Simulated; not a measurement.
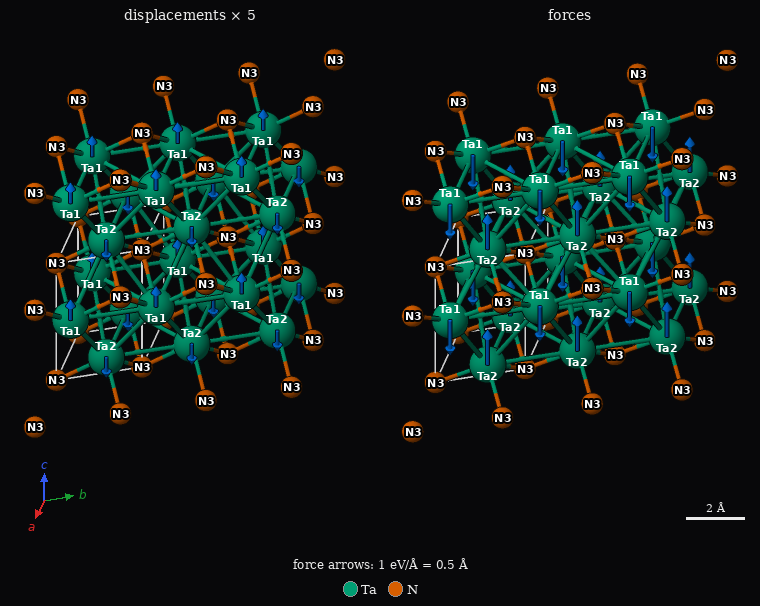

Left: a symmetric starting cell of Ta2N, with blue arrows for the displacements applied to it (without the part that the change of the cell carries along). Right: the displaced structure with the computed forces. Besides, the cell is strained by −1.1 % along c and +4.9 % across it (volume +8.9 %). The picture is a ball-and-stick view of the cell of the calculation, repeated 2 × 3 × 2 with one cell outlined, seen from a free direction.

Level of theory: DFT PBE, scalar-relativistic, plane waves, PAW. Settings: plane-wave cutoff 420 eV; k-point mesh 15 × 15 × 10; occupations gaussian; smearing width 0.1 eV; no spin polarisation.

Q: Describe the distortion and the response.

A: The Ta atoms are displaced by 0.18 Å relative to the cell: Ta2 0.18 Å along −c. No relaxation follows. The starting cell wasn't computed here and needn't be at equilibrium, so pressure and forces aren't due to the change alone. Near-neighbour distances before and after: Ta–Ta 2.990 → 3.316 Å, Ta–Ta 3.063 → 2.816 Å, Ta–Ta 3.113 → 3.267 Å, N–Ta 2.184 → 2.156 Å. The space group stays P-3m1 (No. 164). The pressure is −6.6 GPa (not all of it need come from the change, since the unchanged cell can be under pressure at this level too). The principal stresses (compression positive) are −3.9 GPa along c and −8.0 GPa across it. The largest forces, 3 eV/Å, act on Ta1 and Ta2; on Ta2 it points along +c. The forces point straight back along the displacements (cosine −1.00).

Run time: the PBE single point behind this (3 atoms in its input) needed 26 s on one thread (processor not recorded). The command was `dft run input.yaml --threads 1 --pin off --max-ram 1331MiB --backend cpu --events-out ev --progress --plain --runs-dir out`. The program was a development build.
